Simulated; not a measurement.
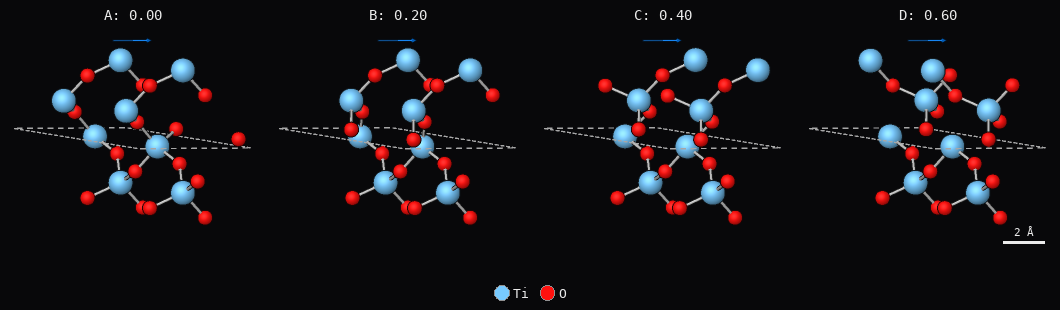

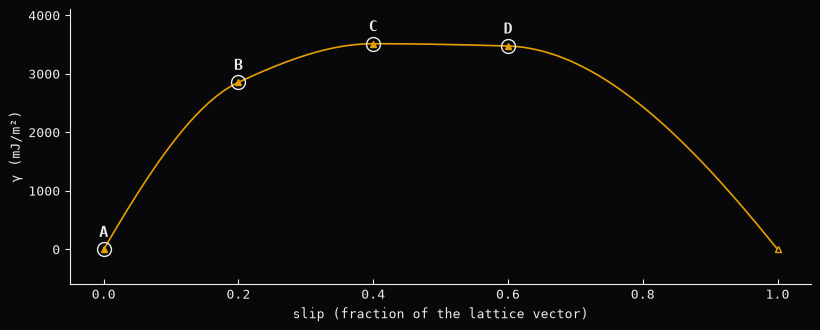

Energy scan for solid TiO₂ (P3_121), in which the crystal above a cut along the (0 0 1) plane of the conventional cell (between a plane of Ti below and one of O above, 0.73 Å apart) is slid rigidly by fractions of an in-plane lattice vector 5.59 Å long (a generalised stacking fault). One cut stands in each cell, which starts 12.2 Å high; nothing is relaxed, and the dashed outline marks the cut, the arrow on top the direction of slip. The lettered frames are marked on the plot. Hollow markers are points alike by symmetry, not computed again. Style: ball-and-stick. Shown: the layers on both sides of the cut, from the side, nearly along the cut plane.

These are results of an electronic-structure code, DFT r2SCAN+U, scalar-relativistic, plane waves, PAW, not measurements. Set-up: plane-wave cutoff 500 eV; k-point mesh 5 × 5 × 2; occupations gaussian; smearing width 0.05 eV; U Ti 4.0 eV; no spin polarisation. Energies (free energies at the smearing named) are counted from the relaxed crystal.

Q: What does the scan show?

A: The curve starts and ends at zero, since a full lattice vector restores the crystal. Its highest computed point is 3516 mJ/m² at slip 0.40. The points are too sparse to place its extrema closely. Relaxation across the fault would lower the values.

Timing: 4 of the runs behind this (r2SCAN+U single point; inputs of 18 atoms) needed 35 s to 1.9 min of wall time each, on 2 threads of Intel Xeon Platinum 8259CL (Skylake/Cascade Lake). Launch command: `dft run input.yaml --threads 2 --pin off --max-ram 5120MiB --backend cpu --events-out ev --progress --plain --runs-dir out`. The hosts were shared, and the program was a development build.
